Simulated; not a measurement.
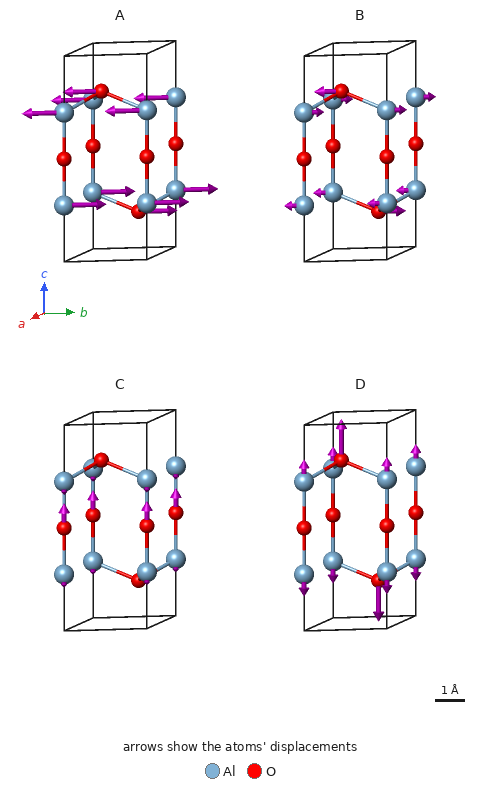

Four optical modes of solid Al$_{2}$O$_{3}$ at the zone centre, in no order (one member of each degenerate set). The purple arrows are the displacements of the atoms (eigenvector over the root of the mass), of arbitrary overall length and sign. The picture is a ball-and-stick view of the cell of the calculation, seen slightly off an axis.

Level of theory: DFT LDA, scalar-relativistic, plane waves, PAW. (plane-wave cutoff 420 eV; k-point mesh 12 × 12 × 4; occupations gaussian; smearing width 0.05 eV; no spin polarisation)

Frequencies are those without the non-analytic (LO–TO) term.

Q: Order them from the lowest to the highest frequency (imaginary ones first).

A: A (48 cm⁻¹), D (384 cm⁻¹), B (635 cm⁻¹), C (1156 cm⁻¹). A, E_g: The O (1b) atoms stay at rest; all motion is along b; atoms of one kind move against one another, with no net shift of any sublattice; it mainly bends the Al–O bonds; the kinetic energy is shared as Al 65 %, O 35 %. D, A₁g: The O (1b) atoms stay at rest; all motion is along c; atoms of one kind move against one another, with no net shift of any sublattice; the kinetic energy is shared as O 78 %, Al 22 %. B, E_g: The O (1b) atoms stay at rest; all motion is along b; atoms of one kind move against one another, with no net shift of any sublattice; the kinetic energy is shared as O 65 %, Al 35 %. C, A₂u: The O (2d) atoms hardly move; the O (1b) sublattice moves against the Al sublattice, along c; of the bonds it mainly stretches Al–O, some lengthening while others shorten; the kinetic energy is shared as O 79 %, Al 21 %.

Limits of the set-up: without a dispersion correction the spacing of layers or molecules that only dispersion holds together is unreliable.

Run time: the LDA phonon run behind this took 31 s on 2 threads of virtual AMD Turin (Zen 5), with a peak memory of 0.51 GiB. Launch command: `dft run input.yaml --threads 2 --pin off --max-ram 5120MiB --backend cpu --events-out ev --progress --plain --runs-dir out`. The host was shared with other jobs. The program was a development build.
